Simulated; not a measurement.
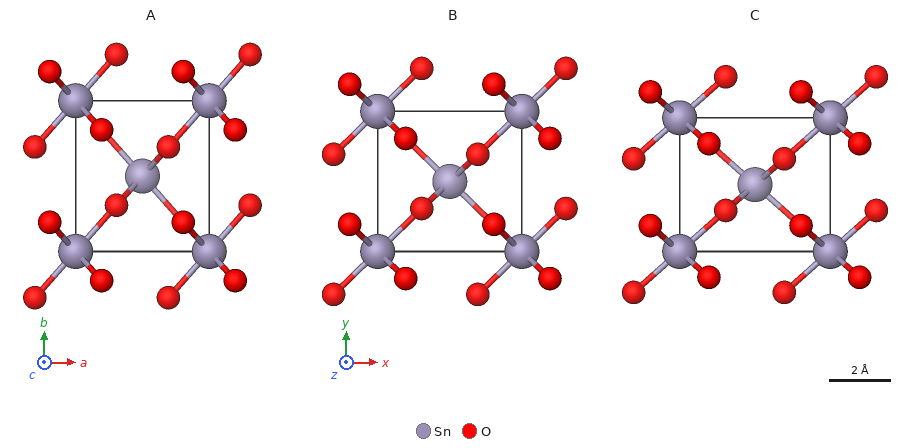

Frames of a one-coordinate scan of crystalline SnO2 (Pnnm). x, y and z are the Cartesian axes of the input. Style: ball-and-stick. Shown: the cell of the calculation, along the c axis.

Method: DFT LDA, scalar-relativistic, plane waves, PAW. (plane-wave cutoff 420 eV; k-point mesh 6 × 6 × 8; occupations gaussian; smearing width 0.05 eV; no spin polarisation). Energies (free energies at the smearing named) are counted from the relaxed crystal.

What is being scanned?

Answer. The cell is strained along x and oppositely along y, with the atoms kept at their fractional coordinates. In the frames the strain is −0.06 (A), 0.015 (B), 0.06 (C). Their energies are 21.9 meV/atom, 1.4 meV/atom, 21.8 meV/atom.

Run times: 10 of the runs behind this (LDA single point; inputs of 6 atoms) needed 15 to 24 s of wall time each (median 18 s), on one thread of Intel Xeon at 2.5 GHz (Skylake/Cascade Lake). The hosts were shared with other jobs. The program was a development build.
